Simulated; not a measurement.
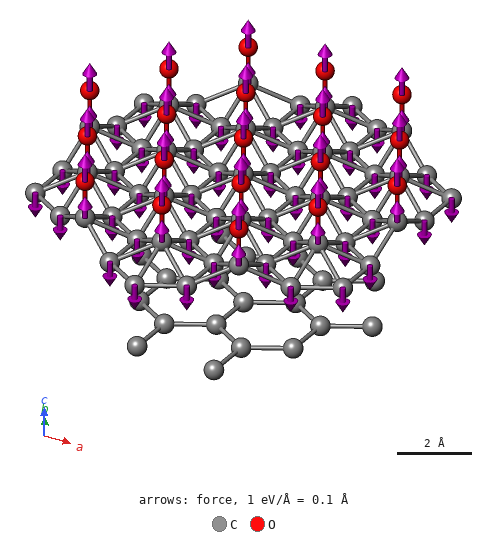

Starting geometry of a slab of composition C11O (cut from the P6_3/mmc phase) with the computed forces as purple arrows. The picture is a ball-and-stick view of the atoms within 5.8 Å of the atom that moves most (axes of the 3 × 3 repeat of the cell, outlined in the plane, without the vacuum), seen from a free direction.

Case: CO put at a hollow C-C-C site. The slab is the (0 0 1) face of C with CO on it. 4 atoms are held fixed.

The calculation used DFT PBE+D3(BJ), scalar-relativistic, plane waves, PAW.

Input file:
```yaml
crystal:
  lattice:
    - [2.4649796649, 0.0, 0.0]
    - [-1.2324898325, 2.1347350096, 0.0]
    - [0.0, 0.0, 33.6268653246]
  atoms:
    - { symbol: C, position: [0.0, 0.0, 0.2527740886] }
    - { symbol: C, position: [0.6666666667, 0.3333333333, 0.2527740816] }
    - { symbol: C, position: [0.0, 0.0, 0.3529682709] }
    - { symbol: C, position: [0.3333333333, 0.6666666667, 0.3529682639] }
    - { symbol: C, position: [0.0, 0.0, 0.4531624531] }
    - { symbol: C, position: [0.6666666667, 0.3333333333, 0.453162446] }
    - { symbol: C, position: [0.0, 0.0, 0.5533566353] }
    - { symbol: C, position: [0.3333333333, 0.6666666667, 0.5533566283] }
    - { symbol: C, position: [0.0, 0.0, 0.6535508175] }
    - { symbol: C, position: [0.6666666667, 0.3333333333, 0.6535508106] }
    - { symbol: C, position: [0.3333333333, 0.6666666667, 0.6737727441] }
    - { symbol: O, position: [0.3333333333, 0.6666666667, 0.7079715904] }
basis:
  ecutwfc: 420
kpoints:
  mp_grid: { grid: [12, 12, 1] }
hamiltonian:
  xc: pbe
  dispersion: d3bj
scf:
  occupations: { method: gaussian, width: 0.1 }
output:
  forces: true
  eigenvalues: true
  write_density: true
  write_potential: true
  elf: true
  volumetric_format: npy
relax:
  adjacent_minimum: "off"
  f_tol: 0.03
  max_steps: 70
  constraints: [{ sites: [0, 1, 2, 3] }]
efield:
  axis: 3
  dipole_correction: true
  ramp_width: 0.04
```

Run as
```bash
dft run input.yaml --threads 1 --pin off --max-ram 2560MiB --backend cpu --events-out ev --progress --plain --runs-dir out
```

Question: Is this structure relaxed? If not, where do the atoms go?

Answer: It isn't relaxed: the largest force vector, on O12, is 8.70 eV/Å. The final displacements follow the starting forces only in part (cosine between the two patterns 0.70). After 17 geometry steps the energy has fallen by 11.794 eV per cell of the calculation. Largest force component: 8.7 eV/Å at the start, 0.0072 eV/Å at the end. The largest moves, 2.48 Å, are those of C11 and O12. C11 goes along the normal (+c). Largest moves by element: C 2.48 Å, O 2.46 Å. The cell doesn't change. Among the contacts that change: C10–C11 1.577 → 3.464 Å, C11–O12 1.150 → 1.134 Å. Near contacts open: C10–C11 (1.58 → 3.46 Å), C9–C11 (1.58 → 3.46 Å).

Limits of the set-up: the periodic images lie only 2.5 Å apart, so the values are limited by the cell's size.

Timing: the PBE+D3(BJ) relaxation behind this (12 atoms in its input) took 4.4 min of wall time on one thread of AMD EPYC 7R43 (Zen 3), with a peak memory of 0.48 GiB. The host was shared, so the time is rough. The program was a development build.
